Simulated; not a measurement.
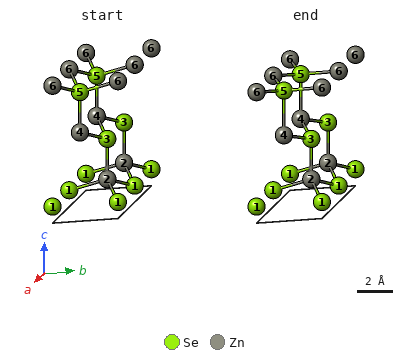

The structure of a slab of composition ZnSe (cut from the F-43m phase) before (left) and after (right) a constrained relaxation, at one scale.

A ball-and-stick model of the 2 × 1 repeat of the cell, outlined in the plane, without the vacuum, seen slightly off an axis.

Case: clean slab, lower half held. The slab is the (1 1 1) face of ZnSe. 3 atoms are held fixed.

These are results of an electronic-structure code, DFT PBEsol, scalar-relativistic, plane waves, PAW, not measurements.

Input file:
```yaml
crystal:
  lattice:
    - [3.9832742426, 0.0, 0.0]
    - [-1.9916371213, 3.4496166843, 0.0]
    - [0.0, 0.0, 24.3177420499]
  atoms:
    - { symbol: Se, position: [0.0, 0.0, 0.3495390313] }
    - { symbol: Zn, position: [0.3333333333, 0.6666666667, 0.3829748021] }
    - { symbol: Se, position: [0.3333333333, 0.6666666667, 0.4832821146] }
    - { symbol: Zn, position: [0.6666666667, 0.3333333333, 0.5167178854] }
    - { symbol: Se, position: [0.6666666667, 0.3333333333, 0.6170251979] }
    - { symbol: Zn, position: [0.0, 0.0, 0.6504609687] }
basis:
  ecutwfc: 420
kpoints:
  mp_grid: { grid: [9, 9, 1] }
hamiltonian:
  xc: pbesol
scf:
  occupations: { method: gaussian, width: 0.05 }
output:
  forces: true
  eigenvalues: true
  write_density: true
  write_potential: true
  elf: true
  volumetric_format: npy
relax:
  adjacent_minimum: "off"
  f_tol: 0.03
  max_steps: 70
  constraints: [{ sites: [0, 1, 2] }]
efield:
  axis: 3
  dipole_correction: true
  ramp_width: 0.04
```

Command:
```bash
dft run input.yaml --threads 2 --pin off --max-ram 5120MiB --backend cpu --events-out ev --progress --plain --runs-dir out
```

Question: Summarise the run.

Answer: The largest move is that of Zn6, 0.39 Å along the normal (−c). By element the largest moves are Zn 0.39 Å, Se 0.10 Å. The cell stays as it was. Near-neighbour distances that change, for instance: Zn4–Se5 2.439 → 2.706 Å, Se5–Zn6 2.439 → 2.323 Å, Se3–Zn4 2.439 → 2.388 Å. Among the angles between lasting bonds that change: Zn4–Se5–Zn6 109.5° → 98.1°, Se5–Zn6–Se5 109.5° → 118.1°, Zn6–Se5–Zn6 109.5° → 118.1°. After 4 geometry steps the energy has fallen by 0.215 eV per cell of the calculation. Largest force component left free by the constraints: 1.1 eV/Å at the start, 0.023 eV/Å at the end.

A run of the PBEsol relaxation behind this (6 atoms in its input) took 83 s of wall time on 2 threads of Arm Neoverse V1, with a peak memory of 0.63 GiB. The host was shared, so the time is rough. The program was a development build.
